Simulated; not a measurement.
Consider TcO$_{2}$.

The calculation's input:

```
crystal:
  lattice:
    - [4.7628849746, 0.0, 0.0]
    - [0.0, 4.7628849746, 0.0]
    - [0.0, 0.0, 2.7216917354]
  atoms:
    - { symbol: Tc, position: [0.0, 0.0, 0.5] }
    - { symbol: Tc, position: [0.5, 0.5, 0.0] }
    - { symbol: O, position: [0.21576267, 0.21576267, 0.0] }
    - { symbol: O, position: [0.28423733, 0.71576267, 0.5] }
    - { symbol: O, position: [0.78423733, 0.78423733, 0.0] }
    - { symbol: O, position: [0.71576267, 0.28423733, 0.5] }
hamiltonian:
  xc: pbe
  pseudopotentials: { kind: paw }
kpoints:
  mp_grid: { grid: [6, 6, 10] }
scf:
  occupations: { method: fermi_dirac, width: 0.05 }
output:
  forces: true
  stress: true
  eigenvalues: true
  write_density: true
  write_potential: true
  elf: true
  volumetric_format: npy
```

Command:

```sh
dft run input.yaml --threads 2 --pin off --max-ram 5120MiB --backend cpu --events-out ev --progress --plain --runs-dir out
```

Below, planes, directions and counts refer to the conventional cell (a = 4.76 Å, b = 4.76 Å, c = 2.72 Å, α = 90.00°, β = 90.00°, γ = 90.00°).

Space group P4₂/mnm; a structure from a database of computed crystals, not necessarily the ambient phase; computed pressure about 13 GPa in this cell.

The calculation used Kohn-Sham DFT of a periodic cell, PBE, built-in PAW.

**What can the converged valence pseudo-density and electron localisation function tell about the bonding?**

Tc–O (1.91 Å): the density is about 0.99 e/Å³ at the midpoint; the ELF peaks at about 0.80 in the valence shell of O, 0.6 Å from its nucleus, and drops to about 0.20 between the two atoms; no shared electron pair shows on this line.

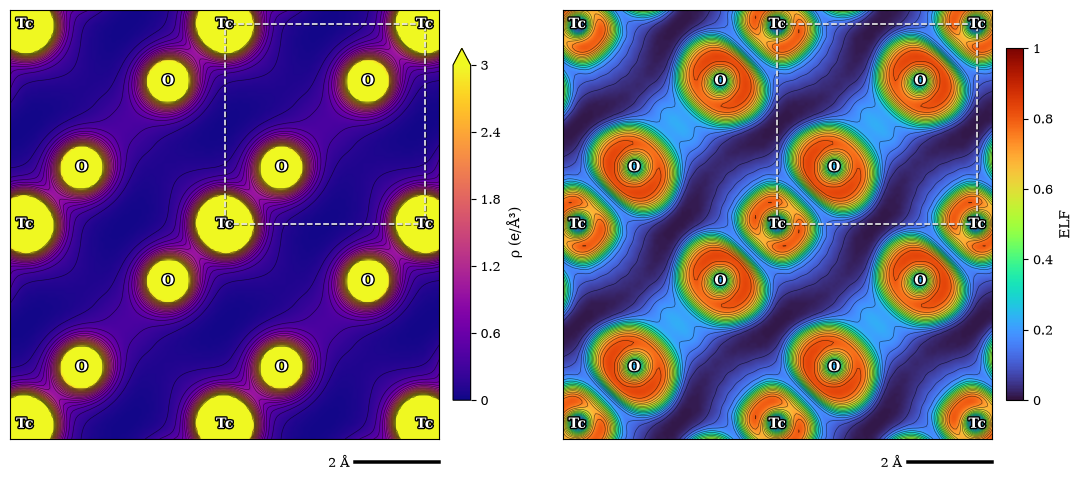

Computed valence pseudo-density and electron localisation function on the (001) plane of the conventional cell, in this order. 

Timing: the PBE single point behind this (6 atoms in its input) needed 3 s (wall time) on 2 threads of Intel Xeon Platinum 8581C (Emerald Rapids), with a peak memory of 0.45 GiB. The host was shared, and the program was a development build.
